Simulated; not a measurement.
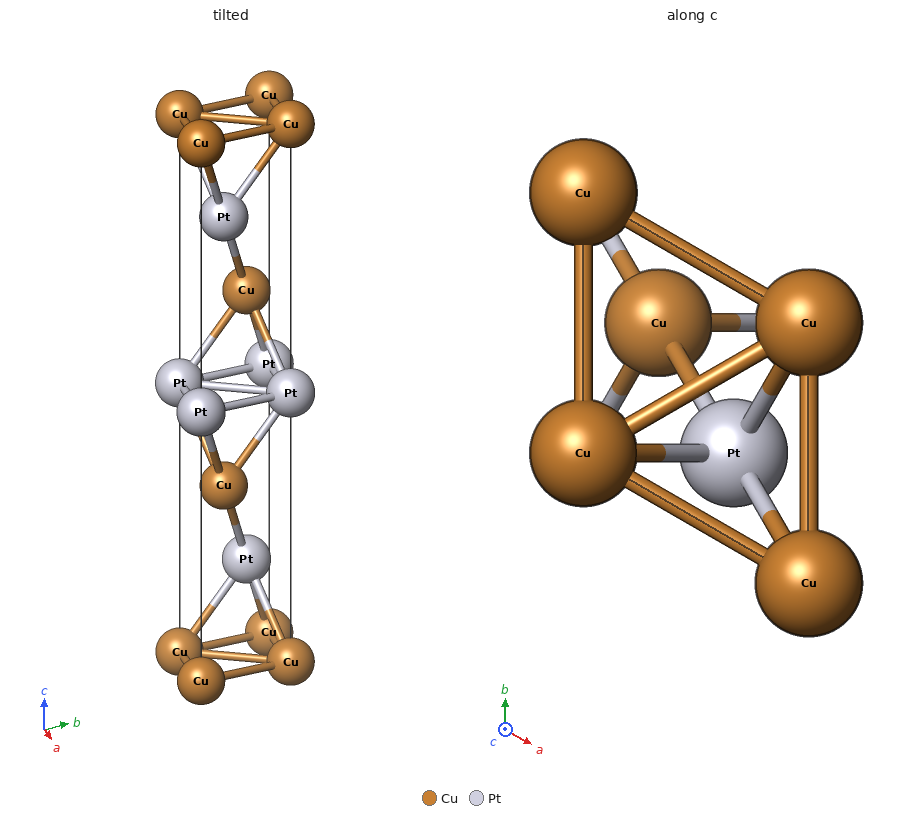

A ball-and-stick picture of a crystal structure, seen slightly off an axis and along the c axis. The lines enclose the conventional unit cell; boundary atoms appear with their images.

CuPt, space group R-3m (No. 166), a = 2.740 Å, b = 2.740 Å, c = 12.930 Å, α = 90.00°, β = 90.00°, γ = 120.00°. The initial geometry was a structure listed in the Materials Project. Earlier steps of the study may have refined or changed the cell and positions. It went into a calculation with the program.

This one geometry was computed with an electronic-structure code (DFT, plane waves, PAW) at four levels of theory: PBE, PBE with spin-orbit coupling, PBEsol and r2SCAN.

### Which level gives the highest pressure at this volume, and what does that say about its equilibrium volume?

Highest: PBE (0.0 GPa) and PBE with spin-orbit coupling (-0.3 GPa), which points to the largest equilibrium volume. Lowest, with the smallest volume: PBEsol (-9.1 GPa). Levels within 0.5 GPa of each other can't be told apart.

### How does the band gap change with the level of theory?

All levels give a metal.

### Collect the results in a table.

| level | cutoff (eV) | k-mesh of the run's cell | gap (eV) | pressure (GPa) |
| --- | --- | --- | --- | --- |
| PBE | 420 | 18×18×18 | metal | 0.0 |
| PBE with spin-orbit coupling | 420 | 18×18×18 | metal | -0.3 |
| PBEsol | 420 | 18×18×18 | metal | -9.1 |
| r2SCAN | 500 | 18×18×18 | metal | -5.7 |

Gaps are taken on the k-mesh, the band path or extra points of each run.

Wall time of the runs with 2 atoms in the input: PBEsol single point, 69 s; PBE single point, 88 s; r2SCAN single point, 2.2 min; PBE single point with spin-orbit coupling, 2.6 min. They ran on one thread of Arm Neoverse V2. Launch command: `dft run input.yaml --threads 1 --pin off --max-ram 2560MiB --backend cpu --events-out ev --progress --plain --runs-dir out`. Each time covers all that its run computed. The hosts were shared, and the program was a development build.
